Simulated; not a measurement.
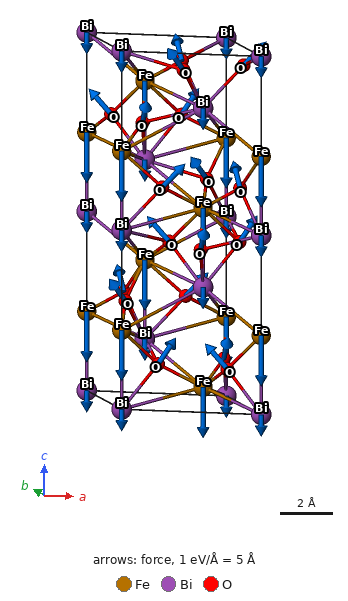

Starting geometry of solid FeBiO$_{3}$ (built on the database_161 type) with the computed forces as blue arrows. Style: ball-and-stick. Shown: the conventional cell (3 times the calculation's cell), slightly off an axis. Lengths and directions refer to the drawn axes.

Case: structure reported for this formula (R3c, No. 161).

Computed with an electronic-structure code, DFT PBE, scalar-relativistic, plane waves, PAW.

Input
```yaml
crystal:
  lattice:
    - [2.7949298347, 1.6136534924, 4.63648]
    - [-2.7949298347, 1.6136534924, 4.63648]
    - [0.0, -3.2273069848, 4.63648]
  atoms:
    - { symbol: Fe, position: [0.22084, 0.22084, 0.22084], spin: 3.63 }
    - { symbol: Fe, position: [0.72084, 0.72084, 0.72084], spin: 3.63 }
    - { symbol: Bi, position: [0.0, 0.0, 0.0] }
    - { symbol: Bi, position: [0.5, 0.5, 0.5] }
    - { symbol: O, position: [0.40019, 0.52289, 0.93529], spin: 0.17 }
    - { symbol: O, position: [0.93529, 0.40019, 0.52289], spin: 0.17 }
    - { symbol: O, position: [0.52289, 0.93529, 0.40019], spin: 0.17 }
    - { symbol: O, position: [0.43529, 0.02289, 0.90019], spin: 0.17 }
    - { symbol: O, position: [0.02289, 0.90019, 0.43529], spin: 0.17 }
    - { symbol: O, position: [0.90019, 0.43529, 0.02289], spin: 0.17 }
basis:
  ecutwfc: 420
kpoints:
  mp_grid: { grid: [12, 12, 12] }
hamiltonian:
  xc: pbe
scf:
  occupations: { method: gaussian, width: 0.1 }
output:
  forces: true
  stress: true
  eigenvalues: true
  populations: true
magnetization:
  spin_polarized: true
relax:
  adjacent_minimum: "off"
  f_tol: 0.01
  max_steps: 80
  cell: { stress_tol: 0.05 }
```

Run as
```bash
dft run input.yaml --threads 4 --pin off --max-ram 10240MiB --backend cpu --events-out ev --progress --plain --runs-dir out
```

> What follows when this structure is relaxed?

It isn't relaxed: the largest force vector, on Fe atoms, is 0.40 eV/Å. The atoms end up moving mostly along the starting forces (cosine between the two patterns 0.97). Over 6 accepted moves (10 points after the start) the energy falls by 7.3 meV per atom. The largest force component goes from 0.4 to 0.00095 eV/Å. The pressure goes from 1.80 to −0.02 GPa. The line search rejected the trial steps at points 4, 8 of the run. At 2 points the geometry stayed and the basis and grid were re-selected for the new cell (energy shift of 0.5 meV per atom at most each time). The largest moves relative to the cell, 0.064 Å, are those of Fe1 and Fe2. Fe2 goes along −c. By element the largest moves are Fe 0.064 Å, O 0.051 Å, Bi 0.044 Å. The volume changes by −1.1 %, with a = b 5.590 → 5.565 Å (−0.4 %), c 13.909 → 13.874 Å (−0.3 %). Near-neighbour distances that change, for instance: Bi3–O10 2.284 → 2.354 Å, Bi3–O5 2.540 → 2.481 Å, Fe1–O10 2.108 → 2.057 Å, Fe1–Bi3 3.072 → 3.044 Å. Bond angles that change, for instance: Fe2–O9–Bi3 102.5° → 98.6°, Fe1–O9–Bi4 90.5° → 92.7°. The space group stays R3c (No. 161). The run may lie on a higher electronic state than the lowest, so the end point isn't shown to be the ground-state structure.

The PBE cell relaxation behind this (10 atoms in its input) took 9.5 min on 4 threads of Intel Xeon 6975P-C (Granite Rapids), with a peak memory of 2.2 GiB. The host was shared with other jobs. The program was a development build.
